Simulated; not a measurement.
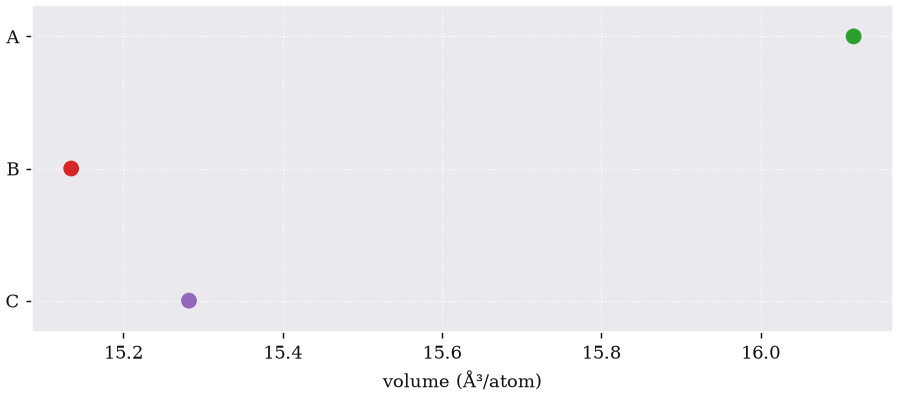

The figure shows the volume by functional for ZnAg, space group Pm-3m (No. 221). The labels are replaced by letters. In alphabetical order the cases are: PBE; PBE+D3(BJ); PBEsol.

The given structure:
```yaml
crystal:
  lattice:
    - [3.15600, 0.00000, 0.00000]
    - [0.00000, 3.15600, 0.00000]
    - [0.00000, 0.00000, 3.15600]
  atoms:
    - { symbol: Zn, position: [0.50000, 0.50000, 0.50000] }
    - { symbol: Ag, position: [0.00000, 0.00000, 0.00000] }
```

Method: volume and cell lengths of one structure relaxed by several density functionals; plane waves with PAW datasets, Γ-centred k mesh. All runs: no spin polarisation.

occupations Gaussian; smearing width 0.1 eV.

The space group named is that of the starting cell.

> Which letter stands for which functional?

A: PBE (16.1 Å³/atom); B: PBEsol (15.1 Å³/atom); C: PBE+D3(BJ) (15.3 Å³/atom).

Timing: 3 of the runs behind this (inputs of 2 atoms) needed 9.1 to 23 s of wall time each, on 1 to 2 threads of Arm Neoverse V1 (where recorded). Some hosts were shared, and the program was a development build.
